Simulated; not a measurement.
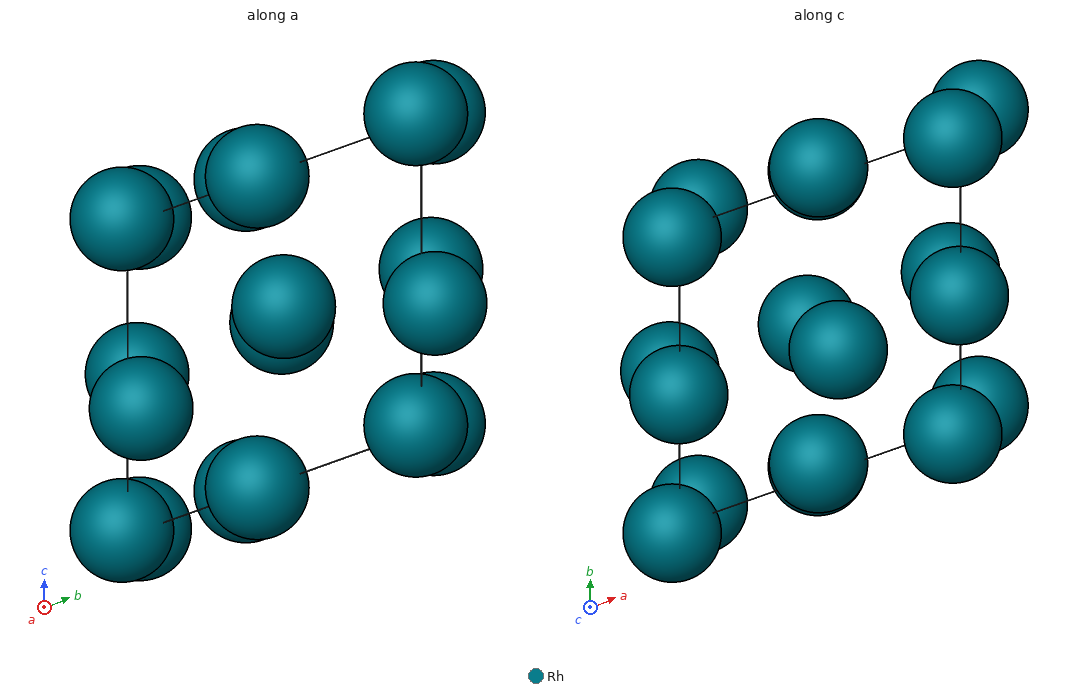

Spheres-only representation of a periodic structure, projected along the a axis and along the c axis. The lines enclose the simulation cell; boundary atoms appear with their images.

Input for the calculation:
```yaml
crystal:
  lattice:
    - [-0.0105847426, 3.7824661497, -3.7740549508]
    - [3.7626982467, 3.7659061709, -0.0059752363]
    - [3.7573945954, 0.0112788876, -3.7521913206]
  atoms:
    - { symbol: Rh, position: [0.4898103341, 0.0325006686, 0.5060452079] }
    - { symbol: Rh, position: [0.454625585, 0.5245673255, 0.5068971284] }
    - { symbol: Rh, position: [0.0655741995, 0.0462098697, 0.3918455738] }
    - { symbol: Rh, position: [-0.0356944393, 0.5313169095, 0.5549402063] }
    - { symbol: Rh, position: [0.4937549518, 0.0408823882, 0.0071059617] }
    - { symbol: Rh, position: [0.5638987291, 0.4026908093, 0.0067521785] }
    - { symbol: Rh, position: [-0.027575091, -0.0193234451, 0.0224124852] }
    - { symbol: Rh, position: [-0.0043942691, 0.4411554743, 0.0040012581] }
basis:
  ecutwfc: 420
kpoints:
  mp_grid: { grid: [12, 12, 12] }
hamiltonian:
  xc: pbesol
scf:
  occupations: { method: gaussian, width: 0.15 }
output:
  forces: true
  stress: true
  eigenvalues: true
```
Run as:
```sh
dft run input.yaml --threads 2 --pin off --max-ram 5120MiB --backend cpu --events-out ev --progress --plain --runs-dir out
```

Computed with an electronic-structure code, DFT PBEsol, scalar-relativistic, plane waves, PAW. Settings: 420 eV cutoff, a 12×12×12 k-point grid, Gaussian smearing of 0.15 eV, no spin polarisation.

Question: Is the electronic structure metallic or gapped?

Answer: No gap: in this calculation bands cross the Fermi level.

Question: Give the pressure and its sign.

Answer: The computed pressure is 48.1 GPa (compressed: it would expand). The stress isn't hydrostatic: its largest component is 54.3 GPa in size.

Provenance: a structure as deposited in the Crystallography Open Database. The cell was then strained or its atoms displaced on purpose. A calculation with the program used it as input.

At this level of theory the run's own cell isn't at rest (compressed, at 48 GPa and forces up to 13.0 eV/Å), so its distances can differ from those at equilibrium, the more so the softer the solid.

Timing: the PBEsol single point behind this (8 atoms in its input) took 6.4 min of wall time on 2 threads of Arm Neoverse V2, with a peak memory of 4.5 GiB. The host was shared with other jobs. The program was a development build.
